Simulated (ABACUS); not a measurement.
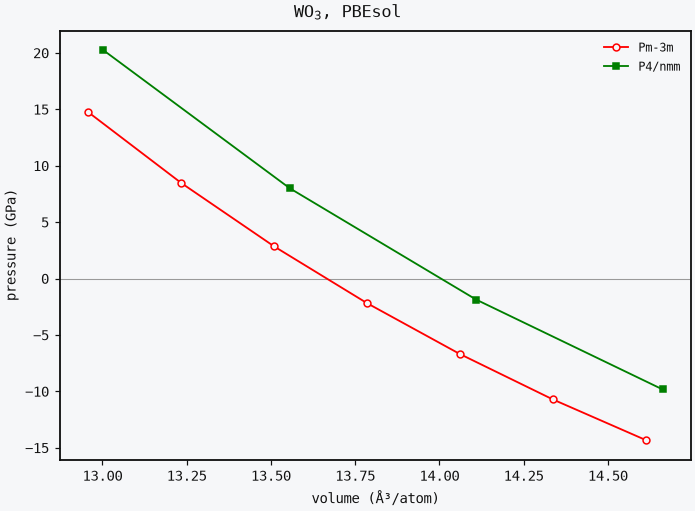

The picture above shows the pressure against volume, with one curve for each structure, for WO₃.

Computed with ABACUS 3.10.1: DFT in plane waves or numerical atomic orbitals with pseudopotentials, no spin polarisation; energies at scaled volumes of the given cell, shape and fractions fixed, counted from the fit's minimum, third-order Birch-Murnaghan fit. Level: PBEsol.

| setting | value |
| --- | --- |
| occupations | Fermi–Dirac |
| smearing width | 0.05 eV |
| wave cutoff | 1143 eV |
| density cutoff | 4572 eV |

Settings that differ: Pm-3m: k mesh 7×7×7, potentials PseudoDojo-NC-SR-0.4.1-PBEsol-standard; P4/nmm: k mesh 4×4×6, potentials SPMS-ONCV-1.0-PBE.

Give the values behind the plot as a table.

Pm-3m:
```tsv
volume (Å³/atom)	pressure (GPa)
12.96	14.74
13.23	8.47
13.51	2.85
13.79	-2.18
14.06	-6.69
14.34	-10.71
14.61	-14.31
```

P4/nmm:
```tsv
volume (Å³/atom)	pressure (GPa)
13.00	20.25
13.56	8.01
14.11	-1.86
14.66	-9.82
```

Time and hardware: 12 of the runs behind this (PBEsol equation of state; inputs of 4 to 8 atoms) needed 9.9 to 97 s of wall time each (median 11 s), on 4 MPI ranks of Intel Xeon Platinum 8175M (Skylake/Cascade Lake) or Intel Xeon Platinum 8488C (Sapphire Rapids). The hosts were shared with other jobs, which can slow a run.
